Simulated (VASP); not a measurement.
**AlAs (slab): density, localisation and related maps**

The calculation's input:

```
SYSTEM = AlAs
ALGO     = Normal         ! electronic algorithm
DIPOL    = 0.5 0.5 0.500
EDIFF    = 1E-6           ! SCF threshold, eV
ENCUT    = 520            ! plane-wave cutoff, eV
GGA      = PS             ! functional
IDIPOL   = 3            
ISIF     = 2              ! what is computed and relaxed
ISMEAR   = 0              ! smearing method
KPAR     = 8            
LASPH    = .True.         ! aspherical terms in the spheres
LCHARG   = .True.         ! write CHGCAR
LDIPOL   = .True.       
LREAL    = .False.        ! projectors in reciprocal space
LVACPOTAV= .True.       
LVHAR    = .True.       
LWAVE    = .False.        ! write WAVECAR
NELM     = 100            ! most SCF steps
PREC     = Accurate       ! precision mode
SIGMA    = 0.05           ! smearing width, eV
```

Run with:

```sh
cat potpaw_PBE.64/Al/POTCAR potpaw_PBE.64/As/POTCAR > POTCAR
mpirun -np 8 vasp_std > vasp.out
```

Not relaxed (largest force 1.7 eV/Å).

Method: Kohn-Sham DFT of a periodic cell, PBEsol, VASP PAW PBE potentials, recommended (VASP).

In a PAW calculation such maps are meaningful between the atoms, not at the nuclei.

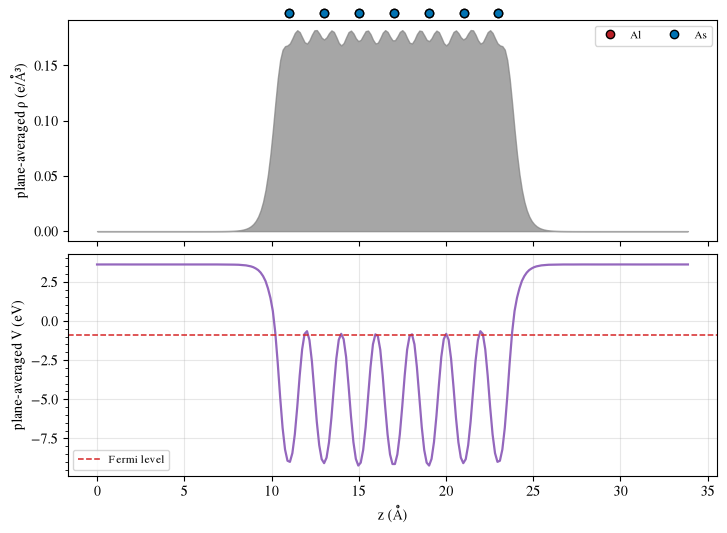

Figure 1. Plane average of the electrostatic potential (local pseudopotential plus Hartree) felt by an electron and of the valence charge density (pseudo) across the slab. Circles mark the heights of the atoms.

Q: How far above the Fermi level of the calculation is the vacuum level?

A: 4.5 eV. The slab has a gap, so where the Fermi level lies in it, or at its edge, is a convention, and this isn't a work function in the metallic sense.

Q: How thick is the slab, and how wide the vacuum?

A: The outermost nuclei are 12.0 Å apart, in 7 atomic planes; the rest of the cell's height, 22.0 Å, is vacuum.

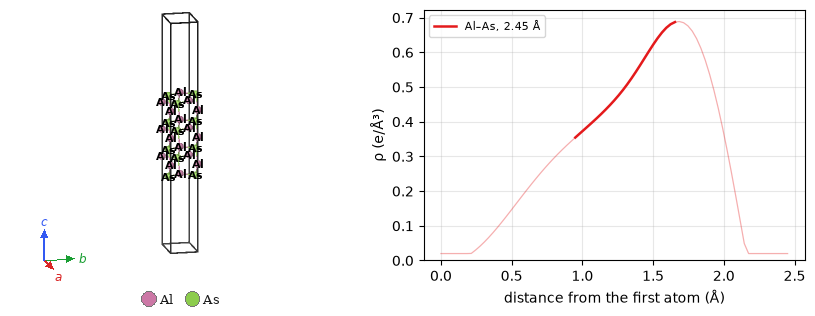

Figure 2. Valence pseudo-density along straight lines between neighbouring atoms. Thin, pale parts lie inside the atomic spheres. The structure is drawn too.

Q: What can be read from the curves?

A: Al–As (2.45 Å): ρ is about 0.46 e/Å³ halfway.

The VASP run behind this took 2.4 min of wall time on 8 MPI ranks of AMD EPYC 7R13 (Zen 3). The host was shared with other jobs, which can slow a run.
